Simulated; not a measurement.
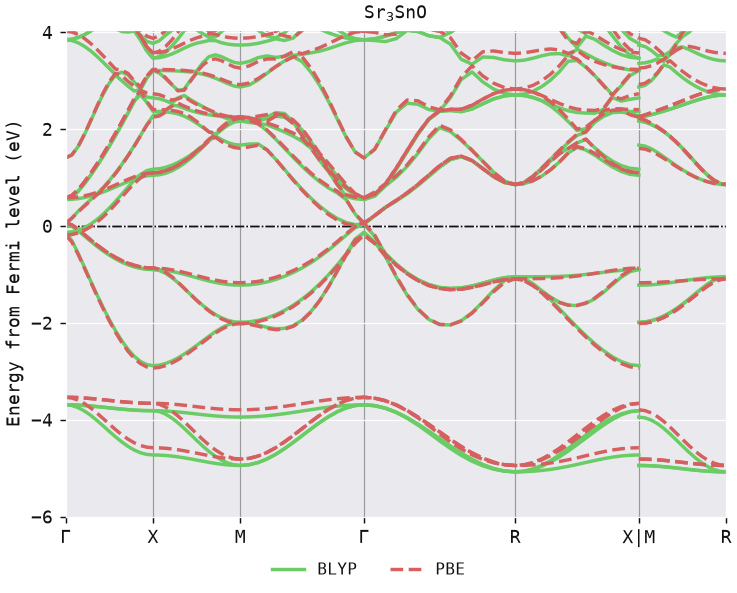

Band structures of cubic antiperovskite-type Sr$_{3}$SnO, space group Pm-3m (No. 221), 5 atoms in the cell (cubic a = 5.120 Å), by two methods on the same cell. Each is counted from its own Fermi level.

Question: What changes from one method to the other?

Answer: Both give a metal. Levels within 1 eV of the Fermi level differ by 0.03 eV on average and by 0.07 eV at most (between Γ and X).

Settings. BLYP: built-in PAW, no spin polarisation, no spin-orbit coupling, 5×5×5 k mesh, 420 eV cutoff, Fermi-Dirac smearing of 0.05 eV. PBE: built-in PAW, no spin polarisation, no spin-orbit coupling, 5×5×5 k mesh, 420 eV cutoff, Fermi-Dirac smearing of 0.05 eV.

The bands touch or lie closer than the smearing at an even electron count, and semilocal functionals can close small gaps, so the real material need not be a metal. BLYP: the PAW data sets were made with another functional.

Wall times with 5 atoms in the input: PBE band structure, 7.2 s on 2 threads of Arm Neoverse V1; BLYP band structure, 32 s on 2 threads of AMD EPYC 7571. This isn't a like-for-like benchmark. The hosts were shared, so the times are rough. The program was a development build.
